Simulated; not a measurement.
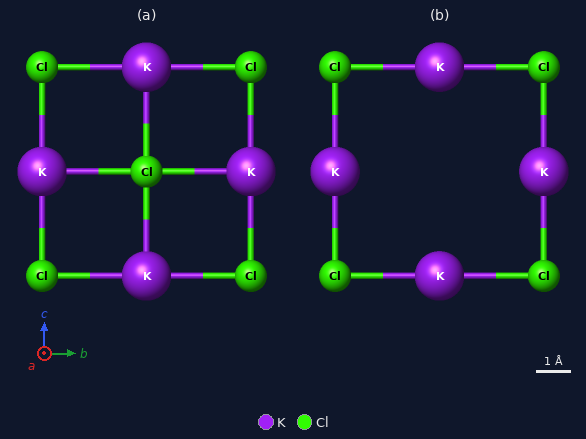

Left: perfect KCl. Right: the same region with one point defect, after relaxing the atoms in a supercell of 54 sites. Style: ball-and-stick. Shown: the atoms within 5.4 Å of one point, in a slice 4.2 Å thick across the line of sight, along the a axis.

Computed with DFT, PBE, plane-wave PAW, default files, scalar-relativistic. Settings: plane-wave cutoff 420 eV; k-point mesh 2 × 2 × 2; occupations fermi dirac; smearing width 0.01 eV; collinear spin. The axes drawn are those of the host's conventional cell.

**What kind of defect was made?**

A chlorine atom is taken out (a vacancy).

The charge state of the cell is 0.

**How does the lattice respond?**

Around the empty Cl site the host had 6 K at 3.15 Å; after relaxation the nearest atoms are 6 K at 3.15 Å. The cell's net moment is 1.00 μB.

Run time: a run of the calculation behind this (53 atoms in its input) needed 2.4 min of wall time on 4 threads of Arm Neoverse V2, with a peak memory of 8.2 GiB. The machine was shared, so the time is rough. The program was a development build.
